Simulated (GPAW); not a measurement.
System: SiNi (space group P2_13).

Computed with GPAW 26.7.0: PAW DFT in plane waves, on a grid or in atomic orbitals, collinear spins; energies at scaled volumes of the given cell, shape and fractions fixed, counted from the fit's minimum, third-order Birch-Murnaghan fit. All runs: collinear spin.

- k mesh: 4×4×4
- occupations: Fermi–Dirac
- smearing width: 0.05 eV
- wave cutoff: 600 eV

Settings that differ: LDA: potentials GPAW-PAW-data-sets-(gpaw-data-1.2.1); PBEsol + D3(BJ): potentials PAW-data-sets-made-by gpaw-setup-for-the-functional.

Predict the pressure against volume, with one curve for each functional. The cases: LDA; PBEsol + D3(BJ).

The fitted equilibrium volumes, smallest first, are PBEsol + D3(BJ) 10.935, LDA 10.975 Å³/atom. The fitted bulk moduli, smallest first, are LDA 209.7, PBEsol + D3(BJ) 214.1 GPa. For LDA, the pressure falls from 4.88 GPa at volume 10.73 Å³/atom to −16.27 GPa at 12.10 Å³/atom, and changes sign near 10.97 Å³/atom. For PBEsol + D3(BJ), the pressure falls from 4.14 GPa at volume 10.73 Å³/atom to −16.71 GPa at 12.10 Å³/atom, and changes sign near 10.94 Å³/atom.

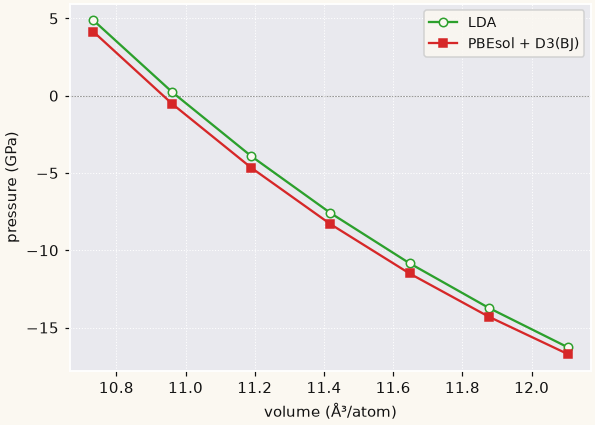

Limits of the calculation: coarse k mesh; the atomic fractions, and in a volume scan the shape, are frozen while scaling, which makes layered, chain and framework solids too stiff.

Wall times with 8 atoms in the input: LDA equation of state, 10 min; PBEsol+D3(BJ) equation of state, 11 min. They ran on one thread of Intel Xeon 6985P-C (Granite Rapids). This isn't a like-for-like benchmark. The hosts were shared, so the times are rough.
